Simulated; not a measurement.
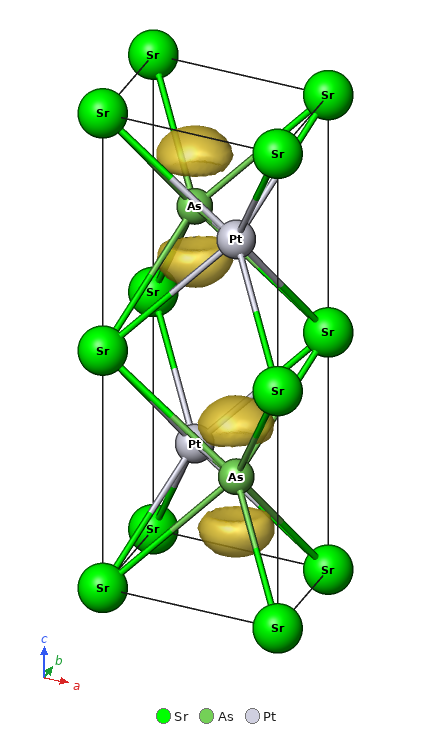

*SrAsPt. Isosurface of the electron localisation function at 0.65 (yellow), seen slightly off an axis. Only the valence region is drawn (cores and ρ < 0.01 e/Å³ removed). Sticks mark near contacts.*

Space group P6₃/mmc; a cell that goes back to a database of computed crystals (as listed there, or changed since), not necessarily the ambient phase.

All numbers below come from DFT LDA, scalar-relativistic, plane waves, PAW.

Core electrons are frozen (PAW), and the valence fields are smoothed inside the atomic spheres.

```cif
data_structure
_symmetry_space_group_name_H-M 'P 1'
_symmetry_Int_Tables_number 1
_cell_length_a 4.2147
_cell_length_b 4.2147
_cell_length_c 8.7381
_cell_angle_alpha 90.000
_cell_angle_beta 90.000
_cell_angle_gamma 120.000
_cell_volume 134.43
loop_
_atom_site_label
_atom_site_type_symbol
_atom_site_fract_x
_atom_site_fract_y
_atom_site_fract_z
_atom_site_occupancy
Sr1 Sr 0.00000 0.00000 0.50000 1
Sr2 Sr 0.00000 0.00000 0.00000 1
As1 As 0.33333 0.66667 0.75000 1
As2 As 0.66667 0.33333 0.25000 1
Pt1 Pt 0.33333 0.66667 0.25000 1
Pt2 Pt 0.66667 0.33333 0.75000 1
```

### Identify the bonds, lone pairs and shells in this picture.

At this value the surface marks out four lobes on As, pointing away from the bonds (lone pairs), counted in one cell of 6 atoms. Regions shared between cells count once.

Values along some short contacts:
As–Pt (2.43 Å): the ELF is about 0.40 at the midpoint. Sr–Pt (3.27 Å): the ELF is about 0.20 at the midpoint (no shared electron pair shows on this line).

### Metal or insulator at this level of theory?

It is gapless in this calculation (a metal or semimetal).

Timing: the LDA cell relaxation behind this (6 atoms in its input) took 23 s of wall time on 2 threads of Intel Xeon Platinum 8488C (Sapphire Rapids), with a peak memory of 0.56 GiB. Launch command: `dft run input.yaml --threads 2 --pin off --max-ram 5120MiB --backend cpu --events-out ev --progress --plain --runs-dir out`. The host was shared with other jobs. The program was a development build.
